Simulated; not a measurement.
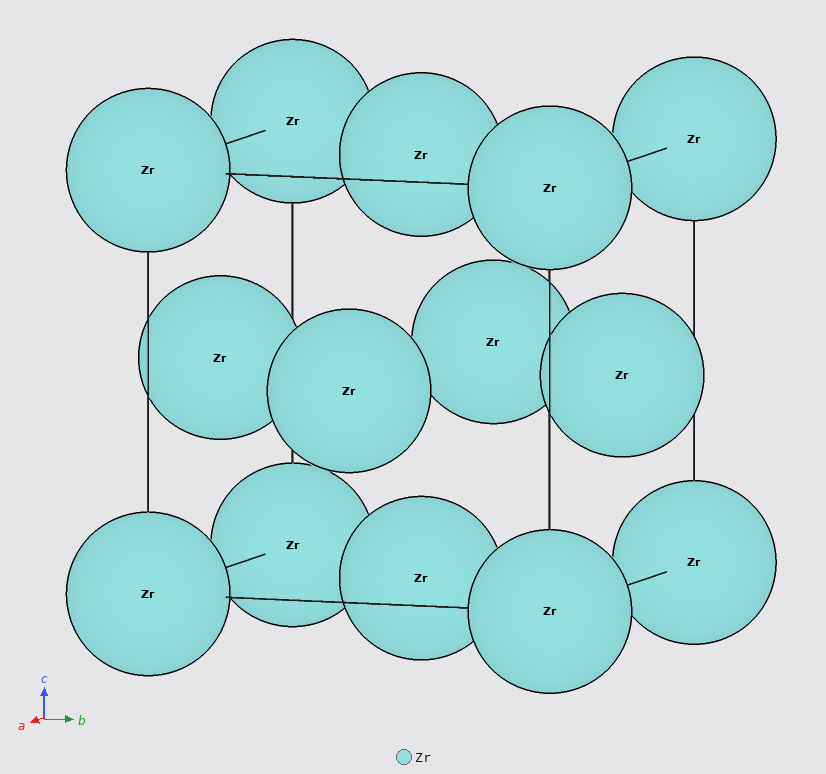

View slightly off an axis, drawn as a spheres-only model. The conventional unit cell is outlined; an atom on or near a face, edge or corner is repeated at each equivalent position.

Zr, face-centred cubic (Cu type), space group Fm-3m (No. 225), a = 4.527 Å, b = 4.527 Å, c = 4.527 Å, α = 90.00°, β = 90.00°, γ = 90.00°. The model was built from a structure as deposited in the Crystallography Open Database. Earlier steps of the study may have refined or changed the cell and positions. The program was used for an electronic-structure calculation on it.

This one geometry was computed with an electronic-structure code (DFT, plane waves, PAW) at four levels of theory: PBE with spin-orbit coupling, PBE, LDA and r2SCAN.

Q: Which level gives the highest pressure at this volume, and what does that say about its equilibrium volume?

A: Highest: r2SCAN (0.5 GPa), which points to the largest equilibrium volume. Lowest, with the smallest volume: LDA (-6.6 GPa). Levels within 0.5 GPa of each other can't be told apart.

Q: How does the band gap change with the level of theory?

A: All levels give a metal.

Q: Collect the results in a table.

A:
| level | cutoff (eV) | k-mesh of the run's cell | gap (eV) | pressure (GPa) |
| --- | --- | --- | --- | --- |
| PBE with spin-orbit coupling | 420 | 16×16×16 | metal | 0.0 |
| PBE | 420 | 16×16×16 | metal | 0.0 |
| LDA | 420 | 16×16×16 | metal | -6.6 |
| r2SCAN | 500 | 16×16×16 | metal | 0.5 |

Gaps are taken on the k-mesh, the band path or extra points of each run.

Wall time of the runs: LDA single point, 8.5 s; PBE single point, 9.3 s; r2SCAN single point, 17 s; PBE single point with spin-orbit coupling, 20 s. They ran on one thread of Arm Neoverse V1. Launch command: `dft run input.yaml --threads 1 --pin off --max-ram 2560MiB --backend cpu --events-out ev --progress --plain --runs-dir out`. This isn't a like-for-like benchmark. The hosts were shared, so the times are rough. The program was a development build.
